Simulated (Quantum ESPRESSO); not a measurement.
## Energy of TiPd2 along an even scaling of the cell

System: TiPd2 (I4/mmm, 3 atoms in the cell).
Method: Kohn-Sham DFT of a periodic cell, PBEsol, GBRV 1.5 PBEsol, no spin polarisation (Quantum ESPRESSO 7.5).

The 7 runs differ only in the geometry, by an even scaling of the cell at fixed fractional positions. The structure derives from a Materials Project entry.

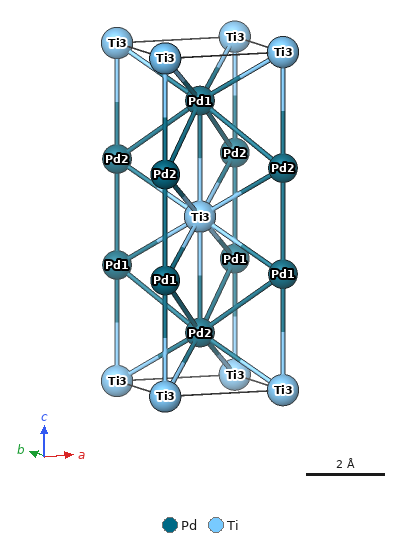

Figure 1. The structure of run 4 (ball-and-stick view of the cell 2 times as large as that of the calculation, set on its symmetry axes, seen slightly off an axis; atoms are numbered from 1 in the order of the input). An atom can appear more than once, as a periodic image.

### Input file of run 4
```
&CONTROL
  calculation = 'scf'
  prefix = 'pwscf'
  outdir = './tmp'
  pseudo_dir = './pseudo'
  tprnfor = .true.
  tstress = .true.
  disk_io = 'low'
/
&SYSTEM
  ibrav = 0
  celldm(1) = 8
  nat = 3
  ntyp = 2
  ecutwfc = 45
  ecutrho = 360
  nbnd = 31
  occupations = 'smearing'
  smearing = 'fd'
  degauss = 0.00367493
/
&ELECTRONS
  conv_thr = 6d-10
  electron_maxstep = 120
  mixing_beta = 0.5
/
ATOMIC_SPECIES
Pd   106.4200 pd_pbesol_v1.4.uspp.F.UPF
Ti    47.8670 ti_pbesol_v1.4.uspp.F.UPF
CELL_PARAMETERS alat
 -0.3867792221262   0.3867792221262   1.0365698176306
  0.3867792221262  -0.3867792221262   1.0365698176306
  0.3867792221262   0.3867792221262  -1.0365698176306
ATOMIC_POSITIONS crystal
Pd     0.3431350000    0.3431350000    0.0000000000
Pd     0.6568650000    0.6568650000    0.0000000000
Ti     0.0000000000    0.0000000000    0.0000000000
K_POINTS automatic
11 11 11 0 0 0
```

### File pp_density.in of run 4
```
&INPUTPP
  prefix = 'pwscf'
  outdir = './tmp'
  filplot = 'density.dat'
  plot_num = 0
/
&PLOT
  nfile = 1
  filepp(1) = 'density.dat'
  iflag = 3
  output_format = 6
  fileout = 'density.cube'
/
```

### File pp_potential.in of run 4
```
&INPUTPP
  prefix = 'pwscf'
  outdir = './tmp'
  filplot = 'potential.dat'
  plot_num = 11
/
&PLOT
  nfile = 1
  filepp(1) = 'potential.dat'
  iflag = 3
  output_format = 6
  fileout = 'potential.cube'
/
```

Command:
```bash
OMP_NUM_THREADS=1 mpirun -n 2 pw.x -nk 2 -in pw.in > pw.out
OMP_NUM_THREADS=1 mpirun -n 1 pp.x -in pp_density.in > pp_density.out
OMP_NUM_THREADS=1 mpirun -n 1 pp.x -in pp_potential.in > pp_potential.out
```

Lattice vectors (Å) and fractional positions of run 4:
```
  -1.637398    1.637398    4.388233
   1.637398   -1.637398    4.388233
   1.637398    1.637398   -4.388233
Pd  0.343135  0.343135 -0.000000
Pd  0.656865  0.656865  0.000000
Ti  0.000000  0.000000  0.000000
```

Run 3 has the same physical settings and fractional positions; its lattice vectors (Å) are:
```
  -1.626408    1.626408    4.358781
   1.626408   -1.626408    4.358781
   1.626408    1.626408   -4.358781
```

### Results, with one run withheld

| run | volume per atom (Å³) | free energy per atom, from the lowest run given (meV) | pressure (GPa) |
| --- | --- | --- | --- |
| 1 | 14.746 | 0.99 | 2.28 |
| 2 | 15.059 | 0.00 | −1.71 |
| 3 | 15.373 | ? | ? |
| 4 | 15.687 | 19.28 | −8.36 |
| 5 | 16.001 | 37.95 | −11.13 |
| 6 | 16.314 | 61.71 | −13.57 |
| 7 | 16.628 | 89.97 | −15.71 |

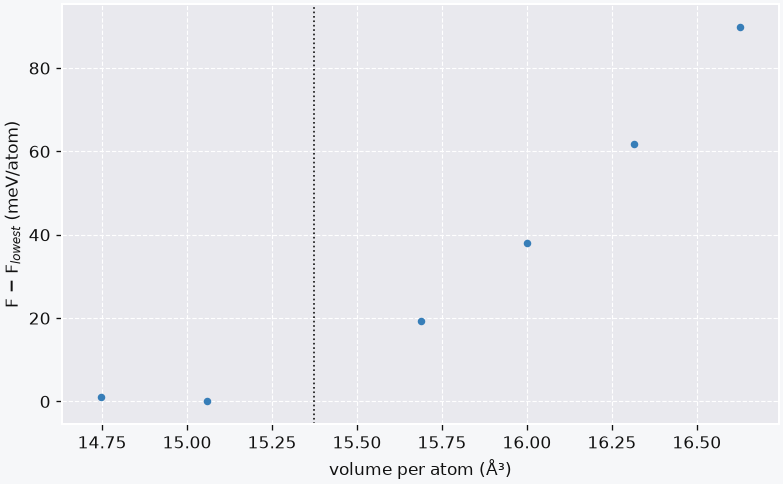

Figure 2. Free energy per atom of the runs given; the dotted line marks run 3.

What should run 3 give?

A cubic polynomial in V^(−2/3) (the Birch–Murnaghan form), fitted to the 6 runs given, misses them by at most 0.03 meV per atom. With x = V^(−2/3) − 0.15938 Å⁻², it reads F = 20.789 − 7751 x + 6.9381e+05 x² + 1.8848e+06 x³ (meV per atom). At run 3 it gives 6.37 meV per atom, and the run itself gives 6.38. The slope of the fit gives a pressure −dF/dV of −4.99 GPa there, and the run prints −5.24 GPa. The two needn't agree exactly: the fit is approximate, and the printed stress carries an error of its own. The fit has its minimum at 14.941 Å³ per atom, where V d²F/dV² gives 188 GPa. Cell shape and fractional positions are held, so this is the stiffness under even scaling; the relaxed bulk modulus wasn't computed.

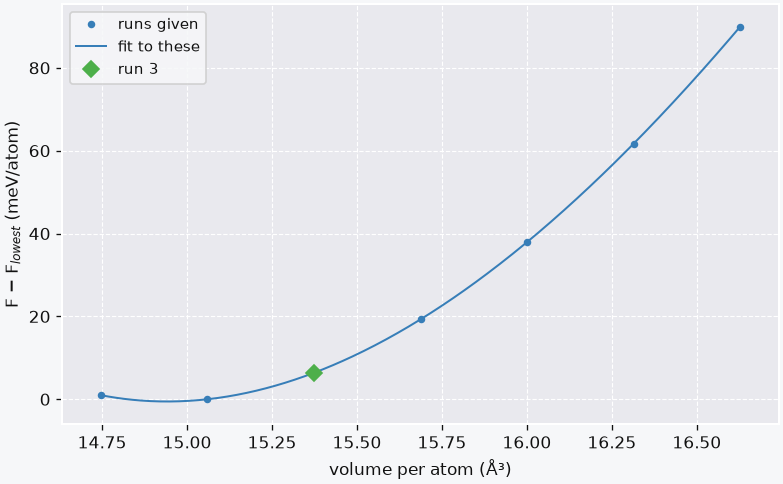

Figure 3. The fit and the withheld run.

### Some lines of the output (run 3)
```
[...]
     total energy              =    -516.57256298 Ry
     total energy              =    -516.56268299 Ry
     total energy              =    -516.56687740 Ry
     total energy              =    -516.56685852 Ry
     total energy              =    -516.56633650 Ry
     total energy              =    -516.56660420 Ry
     total energy              =    -516.56660685 Ry
     total energy              =    -516.56660696 Ry
     total energy              =    -516.56660694 Ry
     the Fermi energy is    17.1803 ev
!    total energy              =    -516.56660696 Ry
     The total energy is F=E-TS. E is the sum of the following terms:
     Computing stress (Cartesian axis) and pressure
          total   stress  (Ry/bohr**3)                   (kbar)     P=      -52.44
```

Notes on the run: negative rho.

Timing: 7 timed runs behind this (PBEsol single point; inputs of 3 atoms) needed 64 s to 2.6 min of wall time each (median 1.9 min), on 2 MPI ranks of Intel Xeon 6975P-C (Granite Rapids). The hosts were shared, so the times are rough.
